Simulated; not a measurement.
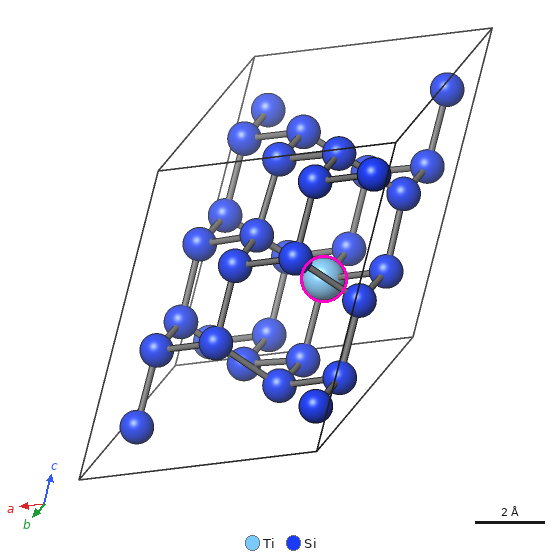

The crystal in a ball-and-stick representation, seen from a general direction. The supercell is drawn as a box. The host is Si, in a cell of 32 sites, and the cell carries a charge of -1. A ring marks the defect's site.

### Name the defect and give its surroundings.

Titanium on a silicon site (a substitutional impurity). It is bonded to four Si in a tetrahedral arrangement at about 2.5 Å.

Theory: DFT PBEsol, scalar-relativistic, plane waves, PAW. Numerical settings: plane-wave cutoff 420 eV, a 3×3×3 k-point grid, Gaussian smearing of 0.02 eV, collinear spins.

### Does the calculation give a net moment?

Yes, a net moment of 0.9 μB per cell in this solution.

The atoms were relaxed in the host's cell with DFT PBEsol, scalar-relativistic, plane waves, PAW.

Cost: the PBEsol relaxation behind this (32 atoms in its input) took 6.2 min (wall time) on 4 threads of Arm Neoverse V1, with a peak memory of 2.5 GiB. The machine was shared with other jobs. The program was a development build.
